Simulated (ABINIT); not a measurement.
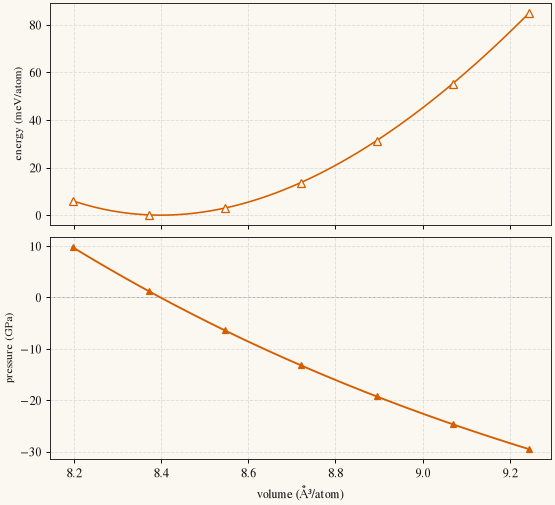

Figure. Energy and pressure against volume for MoN₂, space group P4/mbm (No. 127).

A third-order Birch–Murnaghan fit gives V0 = 8.40 Å³/atom, B0 = 382 GPa and B′ = 4.5. The energy is 6.03 meV/atom at volume 8.1969 Å³/atom and 84.86 meV/atom at 9.2433 Å³/atom; the lowest computed point is at volume 8.3713 Å³/atom (0.11 meV/atom). The pressure falls from 9.77 GPa at volume 8.1969 Å³/atom to −29.50 GPa at 9.2433 Å³/atom, and changes sign near 8.40 Å³/atom.

Calculation (ABINIT 10.8.3): plane-wave DFT, no spin polarisation; energies at scaled volumes of the given cell, shape and fractions fixed, counted from the fit's minimum, third-order Birch-Murnaghan fit. Level: PBEsol.

- k mesh: 6×6×10
- occupations: Fermi–Dirac
- smearing width: 0.05 eV
- potentials: PseudoDojo NC SR PBEsol v0.4.1 standard
- wave cutoff: 1143 eV

Cell as given: a = 4.348 Å, b = 4.348 Å, c = 2.767 Å, α = 90.00°, β = 90.00°, γ = 90.00°; 6 atoms.

Limits of the calculation: pressures at fixed basis lie under the slope of the energies; the atomic fractions, and in a volume scan the shape, are frozen while scaling, which makes layered, chain and framework solids too stiff.

Run time: the PBEsol equation of state behind this (6 atoms in its input) took 10 min of wall time on 4 MPI ranks of Arm Neoverse V1. The command was `mpirun --bind-to none -np 4 abinit run.abi > log 2>&1`. The host was shared with other jobs.
